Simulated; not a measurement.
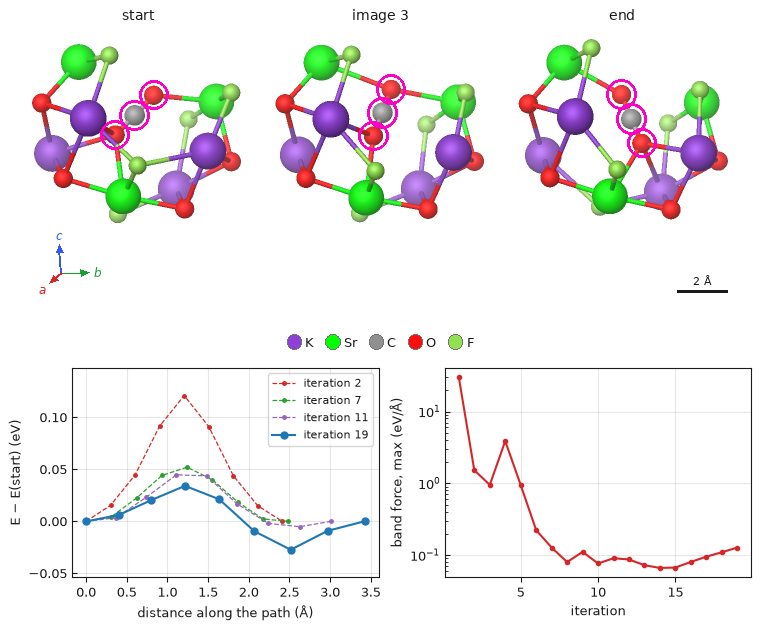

A nudged-elastic-band calculation for a defect cell of composition K₃Sr₃C₃O₈F₃ (cell charge +2) with an O vacancy (20 atoms in the cell). Images are numbered from 0 (start) to 8 (end). The plot follows the band through its iterations. The picture is a ball-and-stick view of the atoms within 4.5 Å of the middle of the path, seen slightly off an axis. The atoms that move most are ringed. Bonds to atoms that aren't drawn are left out.

Computed with DFT PBE, scalar-relativistic, plane waves, PAW. Set-up: plane-wave cutoff 420 eV; k-point mesh 3 × 3 × 3; Gaussian smearing 0.05 eV; 7 movable images; no climbing image; force threshold 0.05 eV/Å; iteration limit 60.

> Judge this run.

The result isn't final. The run hit its time limit after 19 iterations, unconverged. The largest component of the band force went from 30 to 0.13 eV/Å. The barrier read from it is provisional, though the highest image hardly moved in the last two iterations. The first iteration put the highest image at 4.632 eV. Relative to the start the highest point is image 3 at +0.034 eV and the end lies at 0.000 eV, but the profile dips to −0.027 eV at image 6 on the way, so there may be an intermediate minimum, or an end is no minimum.

Limits of the set-up: the periodic images lie only 7.1 Å apart, so the values are limited by the cell's size; the cell is charged, on a uniform background, and energies carry no finite-size correction.

The run took 26 min on 4 threads of Arm Neoverse V2 (shared host), peak memory 2.7 GiB.
